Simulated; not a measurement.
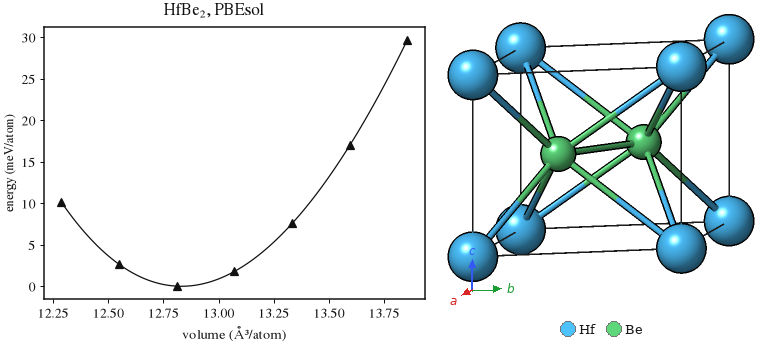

The figure shows the energy against volume for HfBe₂, space group P6/mmm (No. 191). The conventional cell is drawn beside the plot.

Starting cell:
```cif
data_structure
_symmetry_space_group_name_H-M 'P 1'
_symmetry_Int_Tables_number 1
_cell_length_a 3.7795
_cell_length_b 3.7795
_cell_length_c 3.1700
_cell_angle_alpha 90.000
_cell_angle_beta 90.000
_cell_angle_gamma 120.000
_cell_volume 39.22
loop_
_atom_site_label
_atom_site_type_symbol
_atom_site_fract_x
_atom_site_fract_y
_atom_site_fract_z
_atom_site_occupancy
Hf1 Hf 0.00000 0.00000 0.00000 1
Be1 Be 0.66667 0.33333 0.50000 1
Be2 Be 0.33333 0.66667 0.50000 1
```

How it was computed, with an electronic-structure code: plane-wave DFT, no spin polarisation; energies at scaled volumes of the given cell, shape and fractions fixed, counted from the fit's minimum, third-order Birch-Murnaghan fit. Level: PBEsol.

k mesh 8×8×8; occupations Fermi–Dirac; smearing width 0.05 eV; potentials built-in PAW; wave cutoff 420 eV; density cutoff 1680 eV.

From this curve and the settings, what does the calculation give for the pressure at the same points?

The pressure falls from 6.17 GPa at volume 12.29 Å³/atom to −8.75 GPa at 13.86 Å³/atom, and changes sign near 12.83 Å³/atom.

```tsv
volume (Å³/atom)	pressure (GPa)
12.29	6.17
12.55	3.05
12.81	0.22
13.07	-2.35
13.33	-4.69
13.59	-6.82
13.86	-8.75
```

Keep in mind: the atomic fractions, and in a volume scan the shape, are frozen while scaling, which makes layered, chain and framework solids too stiff.

The PBEsol equation of state behind this (3 atoms in its input) took 7.8 s on 2 threads of Intel Xeon 6975P-C (Granite Rapids). The host was shared, and the program was a development build.
